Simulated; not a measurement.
SbICl8: field-gradient calculation (part 2 of 2)

Continued. System: SbICl8 (40 atoms in the cell). Method: DFT, PBE, plane waves, PAW, no spin polarisation; cutoff 20 eV, 3×3×1 k-mesh, Fermi–Dirac smearing of 0.02 eV. The structure derives from an entry of the Crystallography Open Database. Some settings of this run were made unusual or wrong on purpose.

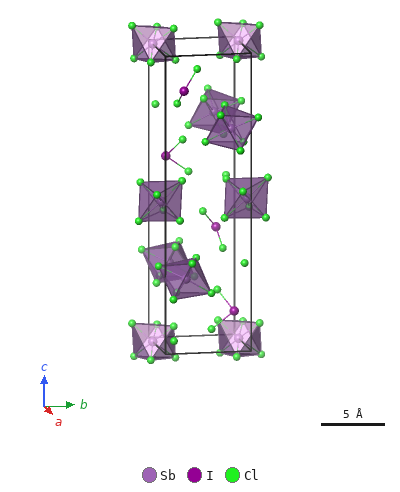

The input geometry (polyhedral view of the cell of the calculation, seen slightly off an axis; polyhedra are completed across the faces of the cell).

## Output, continued
```
  atom  30  Cl V_zz =    +6.872731   η = 0.9651   by run symmetry: allowed   C_q = -13.4807 MHz
            electrostatic potential = -1709.600813 V   contact ρ = 24125.500717 e/Å³
  atom  31  Cl V_zz =    +6.872731   η = 0.9651   by run symmetry: allowed   C_q = -13.4807 MHz
            electrostatic potential = -1709.600813 V   contact ρ = 24125.500717 e/Å³
  atom  32  Cl V_zz =    +6.872731   η = 0.9651   by run symmetry: allowed   C_q = -13.4807 MHz
            electrostatic potential = -1709.600813 V   contact ρ = 24125.500717 e/Å³
  atom  33  Cl V_zz =    +7.351164   η = 0.6310   by run symmetry: allowed   C_q = -14.4191 MHz
            electrostatic potential = -1711.327167 V   contact ρ = 24125.520476 e/Å³
  atom  34  Cl V_zz =    +7.351164   η = 0.6310   by run symmetry: allowed   C_q = -14.4191 MHz
            electrostatic potential = -1711.327167 V   contact ρ = 24125.520476 e/Å³
  atom  35  Cl V_zz =    +7.351164   η = 0.6310   by run symmetry: allowed   C_q = -14.4191 MHz
            electrostatic potential = -1711.327167 V   contact ρ = 24125.520476 e/Å³
  atom  36  Cl V_zz =    +7.351164   η = 0.6310   by run symmetry: allowed   C_q = -14.4191 MHz
            electrostatic potential = -1711.327167 V   contact ρ = 24125.520476 e/Å³
  atom  37  Cl V_zz =    +9.196776   η = 0.2887   by run symmetry: allowed   C_q = -18.0392 MHz
            electrostatic potential = -1714.548319 V   contact ρ = 24126.497592 e/Å³
  atom  38  Cl V_zz =    +9.196776   η = 0.2887   by run symmetry: allowed   C_q = -18.0392 MHz
            electrostatic potential = -1714.548319 V   contact ρ = 24126.497592 e/Å³
  atom  39  Cl V_zz =    +9.196776   η = 0.2887   by run symmetry: allowed   C_q = -18.0392 MHz
            electrostatic potential = -1714.548319 V   contact ρ = 24126.497592 e/Å³
  atom  40  Cl V_zz =    +9.196776   η = 0.2887   by run symmetry: allowed   C_q = -18.0392 MHz
            electrostatic potential = -1714.548319 V   contact ρ = 24126.497592 e/Å³
--- Band table (eV) ---
  k-point 0: bands = ["-85.6213", "-84.1748", "-84.1748", "-83.5029", "-63.4393", "-62.7944", "-62.7944", "-60.7070", "-48.5364", "-48.2045", "-48.2045", "-48.0447", "-47.1306", "-47.0775", "-46.0258", "-46.0258", "-45.5378", "-44.8196", "-43.2310", "-43.2310", "-37.1631", "-37.1631", "-35.9124", "-35.7581", "-35.4077", "-35.1350", "-35.1350", "-33.2283", "-27.5967", "-26.4986", "-26.0104", "-26.0104", "-25.2300", "-25.2300", "-24.5931", "-23.6799", "-23.1673", "-22.4499", "-22.4499", "-22.1895",
      "-17.7672", "-15.6877", "-15.3214", "-15.3214", "-14.1009", "-13.6589", "-13.6589", "-11.6570", "-11.1575", "-10.0027", "-10.0027", "-9.6912", "-8.8039", "-8.4673", "-8.4673", "-8.1957", "-7.9030", "-7.2101", "-7.0644", "-7.0644", "-6.4912", "-6.1985", "-6.0812", "-5.8633", "-5.8633", "-5.0645", "-5.0645", "-4.5895", "-4.2421", "-3.7831", "-3.7831", "-2.9146", "-2.9146", "-2.5346", "-2.4423", "-1.1934", "1.8319", "1.8384", "1.8384", "2.2445",
      "3.6958", "3.6958", "4.2326", "4.4612", "4.8302", "5.5134", "5.5134", "5.6232", "6.3130", "6.4431", "6.4543", "6.4543", "6.8993", "7.3866", "7.3866", "8.4193", "8.5524", "8.8090", "8.8863", "8.8863", "9.3436", "9.4618", "9.4618", "9.5917", "9.7592", "9.7592", "9.8759", "10.0815", "10.6489", "10.8626", "10.8626", "11.2211", "11.4764", "11.7867", "11.9225", "11.9225", "12.2188", "12.4126", "12.6846", "12.6846",
      "12.8812", "12.8952", "12.8952", "13.2044", "14.1774", "14.4895", "14.5415", "14.5415", "14.8158", "15.0014", "15.8766", "15.8766", "15.8850", "16.1696", "16.1750", "16.1750", "16.6258", "17.2195", "17.2195", "17.2913", "17.4091", "17.6664", "17.7987", "17.7987", "17.8537", "18.0081", "18.0081", "18.0905", "18.5438", "18.5438", "19.2767", "19.2767", "19.5264", "19.6025", "19.9834", "20.0075", "20.3244", "20.3244", "20.5018", "20.5824",
      "20.8253", "21.0482", "21.0700", "21.0700", "21.6407", "22.0532", "22.2068", "22.3165", "22.3165", "22.5682", "22.7588", "22.7588", "22.9194", "22.9194", "22.9307", "23.2828", "23.5165", "23.5823", "23.5823", "23.7448", "23.7547", "23.7547", "24.1454", "24.1703", "24.4793", "24.4915", "24.4915", "24.5475", "24.6250", "24.7711", "25.1519", "25.2109", "25.2109", "25.5481", "25.6714", "25.8249", "25.8249", "25.9128", "25.9128", "26.1719",
      "26.2623", "26.3096", "26.3096", "26.5362", "26.5483", "26.7932", "26.7932", "26.8229", "26.8597", "27.1623", "27.2087", "27.3471", "27.3471", "27.5287", "27.8280", "27.8280"]
  k-point 1: bands = ["-81.6190", "-80.8769", "-80.7438", "-80.4972", "-59.4778", "-58.6347", "-57.2582", "-56.1908", "-46.8288", "-45.6733", "-44.1464", "-43.7949", "-43.6251", "-43.1220", "-42.4560", "-41.8408", "-41.7045", "-41.3741", "-40.5147", "-40.0897", "-35.2838", "-34.1288", "-33.1156", "-31.7503", "-31.1934", "-30.6886", "-30.6243", "-28.5413", "-24.5719", "-23.8196", "-23.5870", "-22.6279", "-22.4270", "-22.2749", "-21.4651", "-20.6480", "-20.1279", "-19.8261", "-19.5057", "-18.6049",
      "-14.7180", "-13.4524", "-13.1320", "-12.0620", "-11.1113", "-10.3186", "-9.5794", "-9.3868", "-9.1195", "-7.9603", "-7.7850", "-7.1100", "-6.4280", "-6.3299", "-5.8993", "-5.1188", "-4.8299", "-4.7435", "-4.5504", "-4.5004", "-3.4377", "-3.2333", "-2.8097", "-2.6651", "-2.5050", "-2.1322", "-1.6968", "-1.5841", "-1.3892", "-0.8923", "-0.5067", "-0.3440", "-0.0026", "0.7078", "1.1000", "1.4484", "3.6014", "3.6508", "4.2976", "4.5521",
      "5.0527", "5.9468", "6.2119", "6.5458", "6.7928", "7.1712", "7.4174", "7.7512", "8.0155", "8.2730", "8.6784", "8.8531", "9.2457", "9.5099", "9.8428", "9.8757", "9.9818", "10.4087", "10.5990", "11.0128", "11.0927", "11.1646", "11.4976", "11.6442", "11.9250", "12.3269", "12.4790", "12.7524", "12.9778", "13.1127", "13.2289", "13.5004", "13.9502", "13.9802", "14.3508", "14.4917", "14.8083", "14.9369", "15.3299", "15.5138",
      "15.6611", "15.7562", "16.0085", "16.2267", "16.3882", "16.6176", "16.7527", "16.8261", "17.1500", "17.2496", "17.3237", "17.5515", "17.6267", "17.7128", "18.0978", "18.2958", "18.4239", "18.4813", "18.6727", "18.7714", "18.9449", "19.1670", "19.2533", "19.5524", "19.8204", "20.0427", "20.0938", "20.2529", "20.4342", "20.4961", "20.8258", "20.9612", "21.1929", "21.3905", "21.4747", "21.6544", "21.8803", "21.9211", "22.0834", "22.3498",
      "22.6625", "22.7422", "22.8683", "23.1137", "23.2176", "23.5331", "23.6726", "23.6983", "23.8379", "23.9107", "24.1169", "24.2254", "24.3193", "24.5521", "24.5903", "24.7867", "24.9039", "25.0065", "25.1407", "25.2347", "25.5099", "25.5451", "25.6159", "25.8215", "25.9090", "26.0319", "26.1854", "26.2553", "26.3571", "26.4095", "26.4439", "26.7954", "26.8508", "26.9057", "27.0639", "27.2550", "27.4122", "27.5032", "27.5529", "27.7356",
      "27.9800", "28.1308", "28.2963", "28.6047", "28.6685", "28.8135", "28.9380", "29.0011", "29.1623", "29.3963", "29.4389", "29.6575", "29.7192", "29.8425", "30.0125", "30.1864"]
  k-point 2: bands = ["-83.9113", "-81.9647", "-81.5552", "-79.9514", "-59.8418", "-59.4496", "-58.7999", "-58.1118", "-48.1838", "-46.4792", "-45.2557", "-44.8563", "-44.3041", "-43.8996", "-43.4898", "-42.8471", "-42.4661", "-41.9700", "-41.7813", "-40.6112", "-35.3987", "-34.2914", "-33.9378", "-33.2356", "-32.1192", "-31.6117", "-30.8216", "-30.0840", "-24.9055", "-24.2905", "-24.1105", "-23.2893", "-23.1444", "-22.8076", "-22.4791", "-22.3137", "-22.0238", "-21.5588", "-20.6294", "-19.6909",
      "-15.0936", "-14.0779", "-13.3463", "-12.8461", "-11.5613", "-10.9654", "-10.5004", "-9.7469", "-9.1590", "-8.9604", "-8.3593", "-7.4146", "-6.6366", "-6.3192", "-6.2096", "-5.9853", "-5.5049", "-5.1139", "-4.9701", "-4.7676", "-4.4664", "-4.0781", "-3.6567", "-3.4470", "-3.2916", "-2.9438", "-2.3354", "-2.0983", "-1.7601", "-1.7280", "-1.4815", "-0.9876", "-0.7370", "-0.5203", "-0.0706", "0.5127", "3.0832", "3.3156", "3.5140", "3.7966",
      "5.0686", "5.2159", "5.4434", "5.5303", "6.0362", "6.4730", "6.9785", "7.2249", "7.3984", "7.8637", "8.3458", "8.5977", "8.8738", "8.9184", "9.0377", "9.2510", "9.6532", "9.8509", "10.0488", "10.1929", "10.3127", "10.4411", "10.9812", "11.1402", "11.2734", "11.6592", "11.8258", "12.0844", "12.5266", "12.6245", "12.8762", "13.0209", "13.2243", "13.4165", "13.7266", "13.8572", "14.1726", "14.6074", "14.7732", "14.8984",
      "15.1586", "15.3226", "15.4760", "15.6488", "15.7537", "16.0893", "16.2202", "16.3975", "16.5374", "16.6955", "16.8041", "16.9646", "17.1056", "17.4293", "17.5251", "17.7373", "18.0403", "18.1683", "18.2982", "18.3231", "18.4824", "18.7395", "18.9015", "18.9679", "19.1441", "19.4128", "19.6443", "19.8801", "19.9809", "20.4228", "20.5560", "20.6804", "20.8825", "21.0493", "21.1943", "21.2787", "21.5303", "21.5747", "21.9022", "21.9614",
      "22.0169", "22.1282", "22.2458", "22.5220", "22.7534", "22.9208", "23.0543", "23.3749", "23.4927", "23.5172", "23.7382", "23.8388", "23.8642", "23.9856", "24.2011", "24.4679", "24.5382", "24.7561", "24.7969", "24.8499", "25.1417", "25.3019", "25.3679", "25.4670", "25.5907", "25.7153", "25.8353", "25.9922", "26.1041", "26.1513", "26.3209", "26.4524", "26.5285", "26.5663", "26.6890", "26.7808", "26.9370", "26.9473", "27.3320", "27.3624",
      "27.6018", "27.8833", "27.9527", "28.1443", "28.1942", "28.3056", "28.3468", "28.6310", "28.7388", "28.8144", "29.0031", "29.0500", "29.0759", "29.3753", "29.4504", "29.6215"]
--- Löwdin populations: 40 sites ---
  site symbol       q [e]
     0     Sb     11.6853
     1     Sb     11.6853
     2     Sb     11.6853
     3     Sb     11.6853
     4      I     14.0437
     5      I     14.0437
     6      I     14.0437
     7      I     14.0437
     8     Cl      7.0526
     9     Cl      7.0526
    10     Cl      7.0526
    11     Cl      7.0526
    12     Cl      6.9851
    13     Cl      6.9851
    14     Cl      6.9851
    15     Cl      6.9851
    16     Cl      7.1958
    17     Cl      7.1958
    18     Cl      7.1958
    19     Cl      7.1958
    20     Cl      7.2116
    21     Cl      7.2116
    22     Cl      7.2116
    23     Cl      7.2116
    24     Cl      7.2595
    25     Cl      7.2595
    26     Cl      7.2595
    27     Cl      7.2595
    28     Cl      7.1783
    29     Cl      7.1783
    30     Cl      7.1783
    31     Cl      7.1783
    32     Cl      7.3407
    33     Cl      7.3407
    34     Cl      7.3407
    35     Cl      7.3407
    36     Cl      7.2077
    37     Cl      7.2077
    38     Cl      7.2077
    39     Cl      7.2077
  spilling = 0.054995 (of n_electrons = 352.000000)
```

## File populations.tsv
```
# site	symbol	l	j	q
# orbitals = lowdin
# n_electrons = 352.000000
# spilling = 0.054995
0	Sb	0_5S	-	1.955073
0	Sb	1_5P	-	4.802962
0	Sb	2_4D	-	4.927245
1	Sb	0_5S	-	1.955073
1	Sb	1_5P	-	4.802962
1	Sb	2_4D	-	4.927245
2	Sb	0_5S	-	1.955073
2	Sb	1_5P	-	4.802962
2	Sb	2_4D	-	4.927245
3	Sb	0_5S	-	1.955073
3	Sb	1_5P	-	4.802962
3	Sb	2_4D	-	4.927245
4	I	0_5S	-	1.979684
4	I	1_5P	-	5.700424
4	I	2_4D	-	6.363580
5	I	0_5S	-	1.979684
5	I	1_5P	-	5.700424
5	I	2_4D	-	6.363580
6	I	0_5S	-	1.979684
6	I	1_5P	-	5.700424
6	I	2_4D	-	6.363580
7	I	0_5S	-	1.979684
7	I	1_5P	-	5.700424
7	I	2_4D	-	6.363580
8	Cl	0_3S	-	1.934834
8	Cl	1_3P	-	5.117791
9	Cl	0_3S	-	1.934834
9	Cl	1_3P	-	5.117791
10	Cl	0_3S	-	1.934834
10	Cl	1_3P	-	5.117791
11	Cl	0_3S	-	1.934834
11	Cl	1_3P	-	5.117791
12	Cl	0_3S	-	1.939949
12	Cl	1_3P	-	5.045157
13	Cl	0_3S	-	1.939949
13	Cl	1_3P	-	5.045157
14	Cl	0_3S	-	1.939949
14	Cl	1_3P	-	5.045157
15	Cl	0_3S	-	1.939949
15	Cl	1_3P	-	5.045157
16	Cl	0_3S	-	1.940160
16	Cl	1_3P	-	5.255676
17	Cl	0_3S	-	1.940160
17	Cl	1_3P	-	5.255676
18	Cl	0_3S	-	1.940160
18	Cl	1_3P	-	5.255676
19	Cl	0_3S	-	1.940160
19	Cl	1_3P	-	5.255676
20	Cl	0_3S	-	1.932439
20	Cl	1_3P	-	5.279208
21	Cl	0_3S	-	1.932439
21	Cl	1_3P	-	5.279208
22	Cl	0_3S	-	1.932439
22	Cl	1_3P	-	5.279208
23	Cl	0_3S	-	1.932439
23	Cl	1_3P	-	5.279208
24	Cl	0_3S	-	1.980947
24	Cl	1_3P	-	5.278537
25	Cl	0_3S	-	1.980947
25	Cl	1_3P	-	5.278537
26	Cl	0_3S	-	1.980947
26	Cl	1_3P	-	5.278537
27	Cl	0_3S	-	1.980947
27	Cl	1_3P	-	5.278537
28	Cl	0_3S	-	1.959639
28	Cl	1_3P	-	5.218710
29	Cl	0_3S	-	1.959639
29	Cl	1_3P	-	5.218710
30	Cl	0_3S	-	1.959639
30	Cl	1_3P	-	5.218710
31	Cl	0_3S	-	1.959639
31	Cl	1_3P	-	5.218710
32	Cl	0_3S	-	1.957918
32	Cl	1_3P	-	5.382818
33	Cl	0_3S	-	1.957918
33	Cl	1_3P	-	5.382818
34	Cl	0_3S	-	1.957918
34	Cl	1_3P	-	5.382818
35	Cl	0_3S	-	1.957918
35	Cl	1_3P	-	5.382818
36	Cl	0_3S	-	1.978394
36	Cl	1_3P	-	5.229335
37	Cl	0_3S	-	1.978394
37	Cl	1_3P	-	5.229335
38	Cl	0_3S	-	1.978394
38	Cl	1_3P	-	5.229335
39	Cl	0_3S	-	1.978394
39	Cl	1_3P	-	5.229335
```

## What the run reported

- outcome: converged
- space group (tolerance 0.01 Å): P4₁ (76)
- electrons treated: 352
- free energy: −75619.6434 eV
- Fermi energy: 24.517 eV
- pressure: −545.83 GPa
- field gradient V_zz (10²¹ V/m²): Sb −5.20, Sb −5.20, Sb −5.20, Sb −5.20, I −20.87, I −20.87, I −20.87, I −20.87 (the first 8 of 40 sites)
- largest force (length of the vector): 200.115 eV/Å
- hardware: 1 thread of an x86-64 CPU, shared host
- wall time: 8.1 s
- peak memory: 0.45 GiB

## What went wrong

The input was spoiled on purpose: a cutoff far too low (`basis.ecutwfc`). The plane-wave basis is far from complete, so energies, forces and above all the stress are wrong. The program still converged; that alone doesn't make its numbers results for the intended system. Notes on the run: the cutoff is below the recommended one; the field gradients leave out spin–orbit coupling.
